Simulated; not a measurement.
Single-point calculation, with input and output: Ti18O35 (charge +1) (part 3 of 3)

Ti18O35 (defect cell, 53 atoms in the cell, total charge +1); DFT PBE, scalar-relativistic, plane waves, PAW, spin-polarised; cutoff 420 eV, 2×1×2 k-mesh, Gaussian smearing of 0.05 eV, collinear spins. The structure derives from a Materials Project entry.

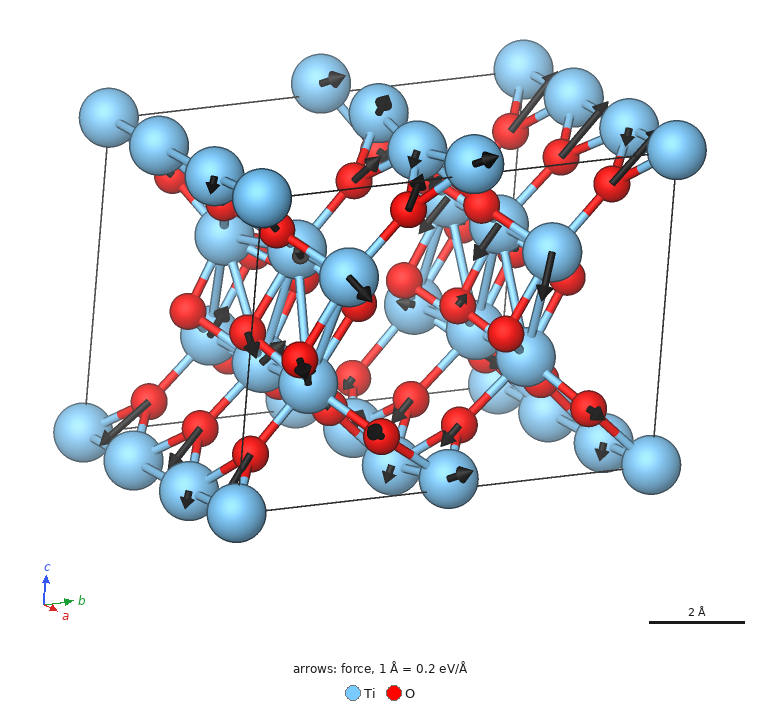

*Forces on the atoms as black arrows (ball-and-stick view of the cell of the calculation, seen slightly off an axis).*

The largest act on O19, O23 (0.32 eV/Å); O21 (0.32 eV/Å); O48 (0.28 eV/Å); O52 (0.25 eV/Å), among others. Atoms are counted from 1 in the order of the input and aren't labelled in the picture. 

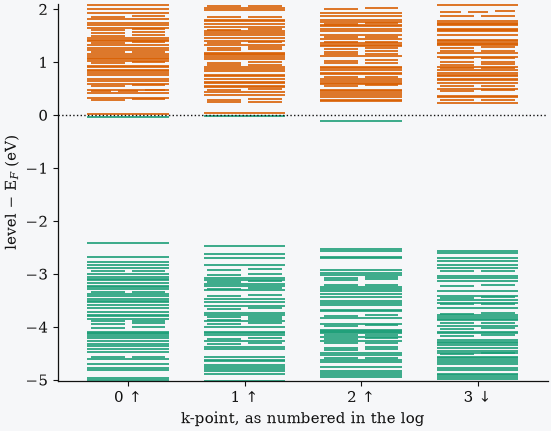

*Kohn–Sham levels near the Fermi level (dotted) at the few k-points that the log prints; levels within 0.02 eV of each other stand side by side.*

Among these points the highest filled and lowest empty levels are 0.03 eV apart, which is the gap on the mesh.

**Results in brief**

- outcome: converged
- electrons treated: 425
- free energy: −64935.0628 eV
- Fermi energy: 10.108 eV
- gap on the k-point mesh: 0.03 eV
- net moment of the cell: 0.97 μB
- integrated absolute moment: 1.14 μB
- largest force (length of the vector): 0.325 eV/Å
- wall time: 1.7 min (CPU time 13 min)
- peak memory: 4.9 GiB

**Remarks**

The cell is charged and computed with a neutralising background, so its energy and pressure depend on the cell and aren't those of a real crystal. The k-point mesh may be coarse for a cell of this size, so the results may not be converged.

Hardware used: 8 threads of Arm Neoverse V2. The host was shared, and the program was a development build.
